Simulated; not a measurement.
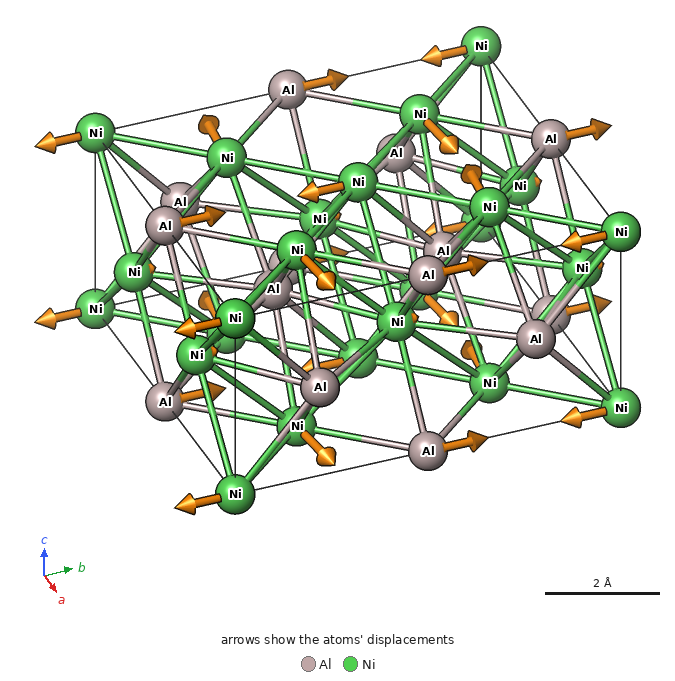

The lowest optical mode of a crystal of Al3Ni5, space group Cmmm (No. 65), at the zone centre. The orange arrows give the relative displacements of the atoms. A ball-and-stick model of the conventional cell (2 times the calculation's cell), seen from a free direction. Lengths and directions refer to the drawn axes.

The calculation used DFT LDA, scalar-relativistic, plane waves, PAW. Settings: plane-wave cutoff 420 eV; k-point mesh 8 × 8 × 10; occupations fermi dirac; smearing width 0.15 eV; no spin polarisation.

The frequencies depend somewhat on the k-mesh and the smearing.

### Is the structure stable against all modes at this point?

Yes: this softest mode has a real frequency, and so have all others here. That speaks for this wave vector alone: the rest of the zone wasn't checked in this run. This is the B₂u mode at 123 cm⁻¹, the lowest optical level, infrared-active by symmetry. The Al (4j) atoms hardly move; the kinetic energy is shared as Ni 91 %, Al 9 %. The crystal is a metal, so free carriers screen the infrared response.

Limits of the set-up: an element that often carries a moment was run without spin polarisation.

The LDA phonon run behind this took 5.7 min of wall time on 4 threads of AMD EPYC 9R45 (Zen 5), with a peak memory of 3.4 GiB. Launch command: `dft run input.yaml --threads 4 --pin off --max-ram 12288MiB --backend cpu --events-out ev --progress --plain --runs-dir out`. The host was shared with other jobs. The program was a development build.
